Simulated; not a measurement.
The input:

```
crystal:
  lattice:
    - [-4.8916186866, 4.2678756234, 2.545083365]
    - [4.8916186866, -4.2678756234, 2.545083365]
    - [4.8916186866, 4.2678756234, -2.545083365]
  atoms:
    - { symbol: Si, position: [0.8497597869, 0.5918107002, 0.4408527946] }
    - { symbol: Si, position: [0.1509579056, 0.4089069923, 0.5591472054] }
    - { symbol: Si, position: [0.8497597869, 0.9089069923, 0.7579490866] }
    - { symbol: Si, position: [0.1509579056, 0.0918107002, 0.2420509134] }
    - { symbol: O, position: [0.9239087073, 0.7675450063, 0.2711591608] }
    - { symbol: O, position: [0.4963858455, 0.6527495465, 0.7288408392] }
    - { symbol: O, position: [0.9239087073, 0.1527495465, 0.656363701] }
    - { symbol: O, position: [0.4963858455, 0.2675450063, 0.343636299] }
    - { symbol: O, position: [0.9210019319, 0.7729540386, 0.6480478933] }
    - { symbol: O, position: [0.1249061453, 0.2729540386, 0.3519521067] }
    - { symbol: O, position: [0.0614537161, 0.5614537161, 0.5] }
    - { symbol: O, position: [0.0614537161, 0.0614537161, 0.0] }
basis:
  ecutwfc: 420
kpoints:
  mp_grid: { grid: [6, 6, 6] }
  band_path:
    path:
      - [[0.0, 0.0, 0.0], [-0.5, 0.5, 0.5], [-0.55969144, 0.55969144, 0.44030856]]
      - [[-0.44030856, 0.44030856, -0.44030856], [0.0, 0.0, 0.0], [-0.31767665, -0.31767665, 0.31767665]]
      - [[-0.68232335, 0.31767665, 0.68232335], [-0.5, 0.5, 0.5]]
      - [[0.0, 0.0, 0.0], [-0.5, 0.0, 0.5], [-0.75, 0.25, 0.25], [-0.5, 0.0, 0.0], [0.0, 0.0, 0.0], [-0.5, 0.5, 0.0], [-0.75, 0.25, 0.25]]
    npoints: 10
hamiltonian:
  xc: lda
scf:
  occupations: { method: gaussian, width: 0.02 }
  n_extra_bands: 30
output:
  forces: true
  stress: true
  eigenvalues: true
  populations: true
  dos: { projected: true, de: 0.02, nscf_kmesh: { grid: [9, 9, 9] } }
  bader: false
```

Launched with:
```bash
dft run input.yaml --threads 2 --pin off --max-ram 5120MiB --backend cpu --events-out ev --progress --plain --runs-dir out
```

Predict the main features of the band structure and density of states. The path is Γ–X–U2|Y0–Γ–Λ0|G2–X|Γ–R–W–S–Γ–T–W.

The bands leave a gap. The gap along this path is 5.67 eV and indirect, from the valence-band top between G2 and X to the conduction-band bottom at Γ; the smallest direct gap is 5.93 eV, at Γ. The top valence band spans 0.3 eV and the lowest conduction band 2.6 eV; the flat valence band points to heavy, poorly mobile holes. The direct gaps are 8.48 eV at W, 6.76 eV at T and 7.60 eV at X. By projected weight, the top eV of the valence band is O almost alone.

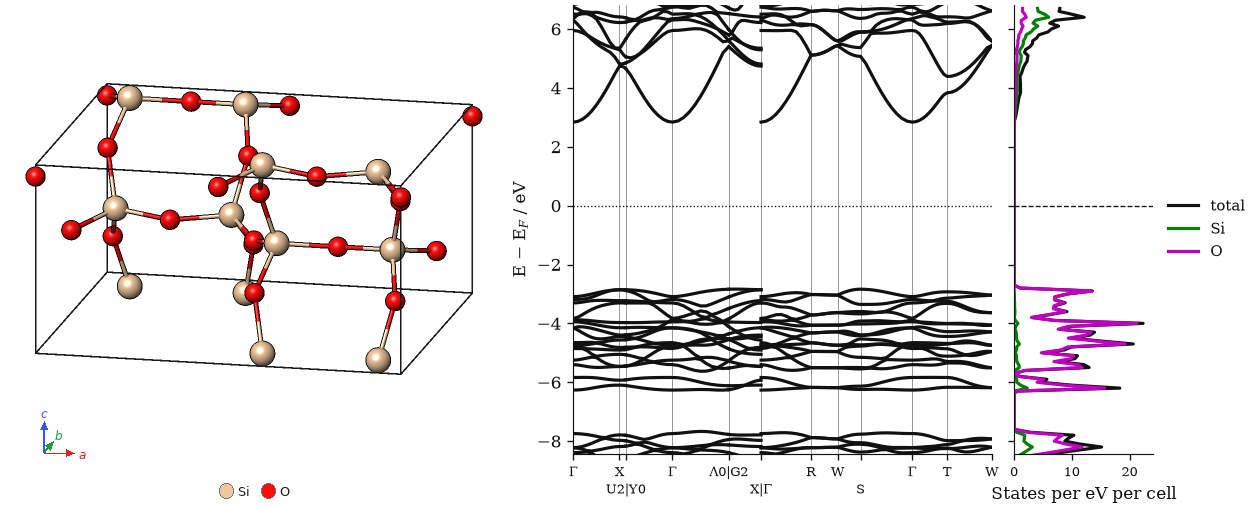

Band structure and density of states, beside the structure. Energies are counted from the Fermi level. The partial curves are projected on Löwdin-orthogonalised atomic shells.

Run time: the LDA single point behind this (12 atoms in its input) needed 2.3 min of wall time on 2 threads of virtual AMD Turin (Zen 5), with a peak memory of 1.2 GiB. The host was shared, so the time is rough. The program was a development build.
